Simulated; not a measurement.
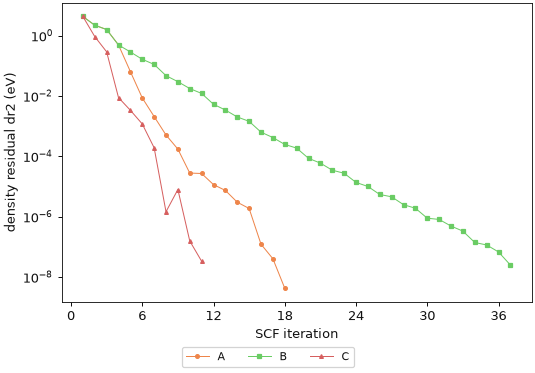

Convergence of one system under several settings.
Mn2Sn (P6_3/mmc, 6 atoms in the cell); DFT PBE, scalar-relativistic, plane waves, PAW; cutoff 420 eV, 12×12×8 k-mesh, Gaussian smearing of 0.1 eV, collinear spins.

**Match the curves to the settings.**
1. mixing history: 1 steps
2. preconditioner: ldos
3. mixing history: 5 steps

A is 3 (mixing history: 5 steps): it converged in 18 iterations.
B is 1 (mixing history: 1 steps): it converged in 37 iterations.
C is 2 (preconditioner: ldos): it converged in 11 iterations.

Run times: 3 timed runs behind this (PBE single point) needed 52 s to 1.8 min of wall time each, on one thread of Intel Xeon Platinum 8488C (Sapphire Rapids). Shared hosts; development build.
